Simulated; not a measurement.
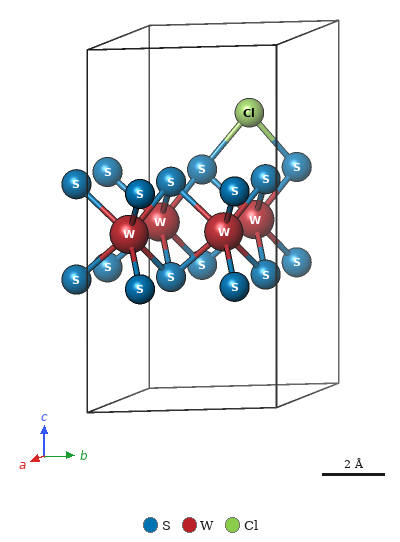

*The input geometry (ball-and-stick view of the cell of the calculation, with the vacuum cut short, seen slightly off an axis; bonded neighbours outside the cell are drawn too). An atom can appear more than once, as a periodic image.*

Near neighbours in the periodic cell (some may lie outside the picture): S has 3 W at 2.41 Å; W has 6 S at 2.41 Å; S has 1 Cl at 2.42 Å and 3 W at 2.41 Å; Cl has 2 S at 2.42 Å.

Geometry relaxation, with input and output: W4S8Cl (part 1 of 3)

W4S8Cl (slab, 13 atoms in the cell), computed with DFT PBE+D3(BJ), scalar-relativistic, plane waves, PAW, PAW set soft_1, spin-polarised.

The structure derives from an entry of the Crystallography Open Database. The input holds or restrains some coordinates. Figures and captions count atoms from 1; the log counts them from 0 in places.

### Log
```
Engine: dft, aarch64-unknown-linux-gnu
Pseudopotentials: kind: paw
Pseudopotential: S, paw, valence charge 6, recommended cutoff 420 eV (normal), [file]
Pseudopotential: W, paw, valence charge 14, recommended cutoff 420 eV (normal), [file]
Pseudopotential: Cl, paw, valence charge 7, recommended cutoff 420 eV (normal), [file]
Functional definition: PBE
  parameter kappa = 0.804
  parameter beta = 0.06672455060314922
  exchange = pbe_x(kappa = kappa, mu = beta*pi^2/3)
  correlation = pbe_c(beta = beta)
Crystal: 13 atoms, lattice volume = 645.013 Å³
Basis set: ecut = 420 eV, 12639 PW (Γ), exchange–correlation on 90×90×250 points (8 copies of the dense FFT grid, shifted against one another)
Bands: 69, of which v1, the nominal top of the filled ones, is band 56 counted from 1 (55 counted from 0)
Symmetry: 2 space group operations
k-points: 13 of 36 (time reversal used)
Non-local potential: S, projectors of the file, l = 0: 2, l = 1: 2, l = 2: 1
Non-local potential: W, projectors of the file, l = 0: 3, l = 1: 2, l = 2: 2, l = 3: 1
Non-local potential: Cl, projectors of the file, l = 0: 2, l = 1: 2, l = 2: 1
PAW form: soft (Blöchl's): semilocal exchange-correlation on the pseudo side does not see the compensation charge
PAW one-centre angular grid: S, 110 points (default); XC on 64 Gauss nodes
PAW one-centre angular grid: W, 590 points (default); XC on 64 Gauss nodes
PAW one-centre angular grid: Cl, 110 points (default); XC on 64 Gauss nodes
Initial density: superposition of atomic densities (neutral atoms: chi_scale 0, normalization atom)
Starting moments: Σ|m| = 1 μB on 1 of 13 sites
Initial wavefunctions: pseudopotential atomic-orbital guess
Functional: x = pbe(κ = 0.804, μ = 0.2195149727645171), c = pbe(β = 0.06672455060314922)
SCF iter   1: F=—  HF=-49853.282942 eV  |F-HF|=—  |Δ(HF+E_count)|=         —  Δρ=1.44e-2 (↑1.36e-2 ↓1.44e-2)  dr2=5.31e0  dr2_m=7.03e-2  M=0.999 μB ∫|m|=1.010 μB  β_m=1.00  ethr=3.10e-3  p=-0.000 e·Å  D=-2.70e-8 V/Å  ΔV_dip=0.00 eV  dr2_dipole=3.28e-4  V_vac-E_F(+/−)=6.42/6.42 eV  ⟨swp⟩=12.4  Hψ=10220  notcnv=0
Mixer restart at iter 1: flushing history
efield: sawtooth ramp at fractional position 0.8282 (placed from the atoms, in the widest stretch of the axis that holds none; the zero of the levels goes with the place), width 0.0400; the density the first Hamiltonian is built on has a dipole p = -0.000 e·Å; the dipole correction subtracts the counter field D = -2.70e-8 V/Å, which shifts the + side's vacuum level by +0.00 eV against the − side's; the planar-averaged density in the ramp window peaks in size at 2.5e-7 e/Å³
preconditioner: auto → LDOS  [metal: Δε(μ)=0.031 eV  Ē_g=8.728 eV  σ=0.050 eV  W_gap=0.33  n_scr=84 (ndim 8)  ℏωp=13.0 eV  f_vac=0.604  D(μ)=1.95/eV (n_scr^D=4)]
spin=Collinear: LDOS preconditioning applied to the charge; magnetization (m = ρ↑ − ρ↓) channel mixes plain (no charge-response kernel on spin).
SCF iter   2: F=—  HF=-49852.158311 eV  |F-HF|=—  |Δ(HF+E_count)|=    1.12e0  Δρ=7.67e-3 (↑7.52e-3 ↓7.67e-3)  dr2=1.22e0  dr2_m=2.33e-3  M=1.000 μB ∫|m|=1.028 μB  β_m=1.00  ethr=3.10e-3  p=-0.086 e·Å  D=-2.42e-2 V/Å  ΔV_dip=0.45 eV  dr2_dipole=2.43e-4  V_vac-E_F(+/−)=6.31/5.85 eV  ⟨swp⟩=2.0  Hψ=2982  notcnv=0  defer=153  κ⁻¹=1.0e0(r=1)
preconditioner: auto → Resta (q_TF=auto, 2.035 Å⁻¹)  ε∞=3.3  [insulator: Δε(μ)=0.075 eV  Ē_g=8.544 eV  σ=0.050 eV  W_gap=0.52  n_scr=84 (ndim 8)  ℏωp=13.0 eV  f_vac=0.607  D(μ)=1.84/eV (n_scr^D=4)  ε∞_Penn≈3.3  vacuum switching on, ρ_ref=5.3e-3 e/Å³]
spin=Collinear: Resta preconditioning applied to the charge; magnetization (m = ρ↑ − ρ↓) channel mixes plain (no charge-response kernel on spin).
density mixer auto → broyden: gapped, with many states about μ (density of states about μ 0.45 of a free-electron gas's, 84 screened modes)
SCF iter   3: F=—  HF=-49851.984729 eV  |F-HF|=—  |Δ(HF+E_count)|=   1.74e-1  Δρ=3.77e-3 (↑3.77e-3 ↓3.77e-3)  dr2=1.83e-1  dr2_m=2.59e-4  M=1.000 μB ∫|m|=1.040 μB  β_m=1.00  ethr=1.10e-3  p=-0.136 e·Å  D=-3.81e-2 V/Å  ΔV_dip=0.71 eV  dr2_dipole=4.28e-4  V_vac-E_F(+/−)=6.21/5.50 eV  ⟨swp⟩=3.0  Hψ=3217  notcnv=0  defer=153  κ⁻¹=5.2e-2(r=2)
SCF iter   4: F=—  HF=-49852.003520 eV  |F-HF|=—  |Δ(HF+E_count)|=         —  Δρ=2.27e-3 (↑2.20e-3 ↓2.27e-3)  dr2=7.26e-2  dr2_m=6.13e-4  M=0.983 μB ∫|m|=1.017 μB  β_m=1.00  ethr=1.65e-4  p=-0.153 e·Å  D=-4.29e-2 V/Å  ΔV_dip=0.80 eV  dr2_dipole=4.16e-4  V_vac-E_F(+/−)=6.28/5.48 eV  ⟨swp⟩=2.3  Hψ=2503  notcnv=0  defer=153  κ⁻¹=5.2e-2(r=2)
SCF iter   5: F=—  HF=-49851.957174 eV  |F-HF|=—  |Δ(HF+E_count)|=         —  Δρ=1.50e-3 (↑1.48e-3 ↓1.50e-3)  dr2=4.74e-2  dr2_m=5.07e-5  M=0.984 μB ∫|m|=1.017 μB  β_m=1.00  ethr=6.54e-5  p=-0.165 e·Å  D=-4.64e-2 V/Å  ΔV_dip=0.87 eV  dr2_dipole=1.92e-4  V_vac-E_F(+/−)=6.29/5.43 eV  ⟨swp⟩=1.6  Hψ=2106  notcnv=0  defer=153  κ⁻¹=5.2e-2(r=2)
SCF iter   6: F=—  HF=-49851.976260 eV  |F-HF|=—  |Δ(HF+E_count)|=   1.91e-2  Δρ=7.90e-4 (↑7.83e-4 ↓7.90e-4)  dr2=1.24e-2  dr2_m=1.05e-5  M=0.985 μB ∫|m|=1.018 μB  β_m=1.00  ethr=4.27e-5  p=-0.172 e·Å  D=-4.82e-2 V/Å  ΔV_dip=0.90 eV  dr2_dipole=2.50e-5  V_vac-E_F(+/−)=6.32/5.42 eV  ⟨swp⟩=2.5  Hψ=2612  notcnv=0  defer=153  κ⁻¹=5.7e-3(r=3)
SCF iter   7: F=—  HF=-49851.991086 eV  |F-HF|=—  |Δ(HF+E_count)|=   1.48e-2  Δρ=4.92e-4 (↑4.88e-4 ↓4.92e-4)  dr2=5.77e-3  dr2_m=2.01e-5  M=0.990 μB ∫|m|=1.024 μB  β_m=1.00  ethr=1.12e-5  p=-0.178 e·Å  D=-4.99e-2 V/Å  ΔV_dip=0.93 eV  dr2_dipole=3.20e-5  V_vac-E_F(+/−)=6.35/5.42 eV  ⟨swp⟩=1.9  Hψ=2036  notcnv=0  defer=153  κ⁻¹=6.2e-4(r=4)
SCF iter   8: F=—  HF=-49851.995958 eV  |F-HF|=—  |Δ(HF+E_count)|=   4.87e-3  Δρ=2.63e-4 (↑2.61e-4 ↓2.63e-4)  dr2=1.21e-3  dr2_m=2.37e-6  M=0.994 μB ∫|m|=1.029 μB  β_m=1.00  ethr=5.19e-6  p=-0.177 e·Å  D=-4.96e-2 V/Å  ΔV_dip=0.93 eV  dr2_dipole=2.40e-5  V_vac-E_F(+/−)=6.37/5.44 eV  ⟨swp⟩=2.1  Hψ=2474  notcnv=0  defer=153  κ⁻¹=1.7e-4(r=5)
SCF iter   9: F=—  HF=-49851.997050 eV  |F-HF|=—  |Δ(HF+E_count)|=   1.09e-3  Δρ=1.09e-4 (↑1.02e-4 ↓1.09e-4)  dr2=3.46e-4  dr2_m=1.18e-6  M=0.994 μB ∫|m|=1.029 μB  β_m=1.00  ethr=1.09e-6  p=-0.175 e·Å  D=-4.90e-2 V/Å  ΔV_dip=0.91 eV  dr2_dipole=7.42e-6  V_vac-E_F(+/−)=6.37/5.45 eV  ⟨swp⟩=2.1  Hψ=2808  notcnv=0  defer=153  κ⁻¹=3.3e-5(r=6)
SCF iter  10: F=—  HF=-49851.997189 eV  |F-HF|=—  |Δ(HF+E_count)|=   1.38e-4  Δρ=3.64e-5 (↑3.64e-5 ↓3.47e-5)  dr2=2.85e-5  dr2_m=5.54e-7  M=0.994 μB ∫|m|=1.029 μB  β_m=1.00  ethr=3.12e-7  p=-0.172 e·Å  D=-4.83e-2 V/Å  ΔV_dip=0.90 eV  dr2_dipole=4.40e-7  V_vac-E_F(+/−)=6.36/5.46 eV  ⟨swp⟩=2.1  Hψ=2835  notcnv=0  defer=153  κ⁻¹=3.3e-6(r=7)
SCF iter  11: F=—  HF=-49851.997201 eV  |F-HF|=—  |Δ(HF+E_count)|=   1.24e-5  Δρ=2.31e-5 (↑2.10e-5 ↓2.31e-5)  dr2=2.08e-5  dr2_m=2.74e-7  M=0.994 μB ∫|m|=1.029 μB  β_m=1.00  ethr=2.57e-8  p=-0.171 e·Å  D=-4.81e-2 V/Å  ΔV_dip=0.90 eV  dr2_dipole=4.17e-9  V_vac-E_F(+/−)=6.36/5.46 eV  ⟨swp⟩=2.2  Hψ=2974  notcnv=0  defer=153  κ⁻¹=1.3e-6(r=8)
SCF iter  12: F=-49851.997207 eV  HF=-49851.997207 eV  |F-HF|=5.48e-7  |Δ(HF+E_count)|=   6.02e-6  Δρ=1.07e-5 (↑1.07e-5 ↓1.01e-5)  dr2=2.93e-6  dr2_m=8.86e-9  M=0.994 μB ∫|m|=1.029 μB  ethr=1.41e-8  p=-0.172 e·Å  D=-4.81e-2 V/Å  ΔV_dip=0.90 eV  dr2_dipole=6.22e-8  V_vac-E_F(+/−)=6.36/5.46 eV  ⟨swp⟩=13.9  Hψ=9589  notcnv=0
SCF 1 converged in 12 iterations: F = -49851.997207 eV  dr2 = 2.93e-6
  greatest PAW one-centre occupation: 0.999 electrons in one spin orbital (limit 2), on the W atom at site 7 (counted from 0), in its partial waves of l = 0
relax step   1: F+E_penalty+E_count = -49851.99720664 eV  Δ(F+E_penalty+E_count) = +0.000e0 eV  max|allowed force component| = 2.434e0 eV/Å  Δτ_max = 0.0000 Å  (12 SCF iters, dr2 threshold 1.56e-5 eV, accepted)
Initial density: handed on by an earlier stage of this run
Starting moments: Σ|m| = 1 μB on 1 of 13 sites; this step starts from the density that it was given
Initial wavefunctions: those handed on with the density
iter 1 solved again at ethr=2.11e-4 eV; its pass at ethr=3.10e-3 eV (dr2=2.34e-1 eV) is discarded
SCF iter   1: F=—  HF=-49852.364189 eV  |F-HF|=—  |Δ(HF+E_count)|=         —  Δρ=3.04e-3 (↑1.33e-3 ↓3.04e-3)  dr2=2.46e-1  dr2_m=1.74e-2  M=0.692 μB ∫|m|=0.751 μB  β_m=0.99  ethr=2.11e-4  p=-0.172 e·Å  D=-4.81e-2 V/Å  ΔV_dip=0.90 eV  dr2_dipole=5.65e-2  V_vac-E_F(+/−)=6.50/5.61 eV  ⟨swp⟩=2.0  Hψ=5694  notcnv=0  defer=163
efield: sawtooth ramp at fractional position 0.8282 (handed on by an earlier solve), width 0.0400; the density the first Hamiltonian is built on has a dipole p = -0.172 e·Å; the dipole correction subtracts the counter field D = -4.81e-2 V/Å, which shifts the + side's vacuum level by +0.90 eV against the − side's; the planar-averaged density in the ramp window peaks in size at 5.4e-7 e/Å³
preconditioner: auto → LDOS  [metal: Δε(μ)=0.014 eV  Ē_g=8.387 eV  σ=0.050 eV  W_gap=0.16  n_scr=84 (ndim 8)  ℏωp=13.0 eV  f_vac=0.609  D(μ)=6.54/eV (n_scr^D=38)]
spin=Collinear: LDOS preconditioning applied to the charge; magnetization (m = ρ↑ − ρ↓) channel mixes plain (no charge-response kernel on spin).
SCF iter   2: F=—  HF=-49852.376143 eV  |F-HF|=—  |Δ(HF+E_count)|=   1.20e-2  Δρ=2.16e-3 (↑1.12e-3 ↓2.16e-3)  dr2=2.12e-1  dr2_m=5.34e-3  M=0.493 μB ∫|m|=0.537 μB  β_m=0.60  ethr=2.11e-4  p=-0.183 e·Å  D=-5.14e-2 V/Å  ΔV_dip=0.96 eV  dr2_dipole=4.95e-2  V_vac-E_F(+/−)=6.56/5.60 eV  ⟨swp⟩=1.8  Hψ=2195  notcnv=0  defer=163
density mixer auto → msr1: a metal under ldos (density of states about μ 0.63 of a free-electron gas's, 84 screened modes)
SCF iter   3: F=—  HF=-49852.380560 eV  |F-HF|=—  |Δ(HF+E_count)|=   4.42e-3  Δρ=2.35e-3 (↑2.35e-3 ↓2.09e-3)  dr2=1.30e-2  dr2_m=2.72e-2  M=-0.394 μB ∫|m|=0.403 μB  β_m=0.68  ethr=1.91e-4  p=-0.227 e·Å  D=-6.37e-2 V/Å  ΔV_dip=1.19 eV  dr2_dipole=2.64e-3  V_vac-E_F(+/−)=6.73/5.54 eV  ⟨swp⟩=2.4  Hψ=2945  notcnv=0  defer=164
SCF iter   4: F=—  HF=-49852.353204 eV  |F-HF|=—  |Δ(HF+E_count)|=   2.74e-2  Δρ=1.25e-3 (↑1.25e-3 ↓1.10e-3)  dr2=2.42e-3  dr2_m=7.82e-3  M=-0.537 μB ∫|m|=0.543 μB  β_m=0.84  ethr=1.18e-5  p=-0.241 e·Å  D=-6.75e-2 V/Å  ΔV_dip=1.26 eV  dr2_dipole=6.08e-4  V_vac-E_F(+/−)=6.79/5.53 eV  ⟨swp⟩=3.0  Hψ=3521  notcnv=0  defer=165
SCF iter   5: F=—  HF=-49852.351459 eV  |F-HF|=—  |Δ(HF+E_count)|=   1.74e-3  Δρ=2.88e-4 (↑2.16e-4 ↓2.88e-4)  dr2=1.37e-3  dr2_m=2.45e-4  M=-0.670 μB ∫|m|=0.690 μB  β_m=0.81  ethr=2.18e-6  p=-0.259 e·Å  D=-7.27e-2 V/Å  ΔV_dip=1.36 eV  dr2_dipole=1.51e-4  V_vac-E_F(+/−)=6.85/5.49 eV  ⟨swp⟩=3.5  Hψ=4255  notcnv=0  defer=162
SCF iter   6: F=—  HF=-49852.351496 eV  |F-HF|=—  |Δ(HF+E_count)|=   3.73e-5  Δρ=1.97e-4 (↑1.97e-4 ↓1.83e-4)  dr2=4.08e-4  dr2_m=1.89e-4  M=-0.673 μB ∫|m|=0.693 μB  β_m=0.80  ethr=1.24e-6  p=-0.255 e·Å  D=-7.14e-2 V/Å  ΔV_dip=1.33 eV  dr2_dipole=8.08e-6  V_vac-E_F(+/−)=6.85/5.51 eV  ⟨swp⟩=2.1  Hψ=2712  notcnv=0  defer=162
iter 7 did not close the SCF: its close was put off for a magnetic moment that had not settled (scf_convergence_deferred on its scf_iter line)
SCF iter   7: F=-49852.351536 eV  HF=-49852.351590 eV  |F-HF|=5.38e-5  |Δ(HF+E_count)|=   9.37e-5  Δρ=9.45e-5 (↑9.45e-5 ↓8.47e-5)  dr2=9.11e-5  dr2_m=4.02e-5  M=-0.689 μB ∫|m|=0.713 μB  β_m=0.78  ethr=9.01e-8  p=-0.257 e·Å  D=-7.20e-2 V/Å  ΔV_dip=1.34 eV  dr2_dipole=1.50e-5  V_vac-E_F(+/−)=6.85/5.51 eV  ⟨swp⟩=14.3  Hψ=10024  notcnv=0
SCF iter   8: F=—  HF=-49852.351692 eV  |F-HF|=—  |Δ(HF+E_count)|=   1.01e-4  Δρ=9.41e-5 (↑9.41e-5 ↓6.65e-5)  dr2=2.20e-4  dr2_m=2.03e-5  M=-0.715 μB ∫|m|=0.741 μB  β_m=0.71  ethr=8.21e-8  p=-0.256 e·Å  D=-7.19e-2 V/Å  ΔV_dip=1.34 eV  dr2_dipole=3.18e-5  V_vac-E_F(+/−)=6.85/5.51 eV  ⟨swp⟩=2.5  Hψ=2928  notcnv=0
iter 9 did not close the SCF: its close was put off for a magnetic moment that had not settled (scf_convergence_deferred on its scf_iter line)
SCF iter   9: F=-49852.351680 eV  HF=-49852.351690 eV  |F-HF|=9.40e-6  |Δ(HF+E_count)|=   1.93e-6  Δρ=2.50e-5 (↑2.50e-5 ↓2.09e-5)  dr2=1.09e-5  dr2_m=2.48e-6  M=-0.721 μB ∫|m|=0.748 μB  β_m=0.72  ethr=8.21e-8  p=-0.256 e·Å  D=-7.17e-2 V/Å  ΔV_dip=1.34 eV  dr2_dipole=3.57e-6  V_vac-E_F(+/−)=6.85/5.51 eV  ⟨swp⟩=6.6  Hψ=8157  notcnv=0
iter 10 did not close the SCF: its close was put off for a magnetic moment that had not settled (scf_convergence_deferred on its scf_iter line)
SCF iter  10: F=-49852.351683 eV  HF=-49852.351694 eV  |F-HF|=1.18e-5  |Δ(HF+E_count)|=   4.74e-6  Δρ=1.82e-5 (↑1.82e-5 ↓1.75e-5)  dr2=1.30e-5  dr2_m=2.83e-7  M=-0.725 μB ∫|m|=0.753 μB  β_m=0.71  ethr=9.85e-9  p=-0.255 e·Å  D=-7.15e-2 V/Å  ΔV_dip=1.33 eV  dr2_dipole=1.45e-6  V_vac-E_F(+/−)=6.84/5.51 eV  ⟨swp⟩=4.5  Hψ=6959  notcnv=0
SCF iter  11: F=-49852.351693 eV  HF=-49852.351693 eV  |F-HF|=1.89e-7  |Δ(HF+E_count)|=   9.08e-7  Δρ=4.68e-6 (↑4.68e-6 ↓3.82e-6)  dr2=5.05e-7  dr2_m=5.93e-8  M=-0.729 μB ∫|m|=0.756 μB  ethr=9.85e-9  p=-0.255 e·Å  D=-7.15e-2 V/Å  ΔV_dip=1.33 eV  dr2_dipole=5.11e-9  V_vac-E_F(+/−)=6.84/5.51 eV  ⟨swp⟩=1.9  Hψ=4725  notcnv=0
SCF 2 converged in 11 iterations: F = -49852.351693 eV  dr2 = 5.05e-7
[... from here on the iterations of each SCF are left out, up to the last one ...]
```

Timing: the PBE+D3(BJ) relaxation behind this (13 atoms in its input) took 3 min of wall time on 4 threads of Arm Neoverse V2, with a peak memory of 1.8 GiB. The command was `dft run input.yaml --threads 4 --pin off --max-ram 12288MiB --backend cpu --events-out ev --progress --plain --runs-dir out`. The host was shared with other jobs. The program was a development build.
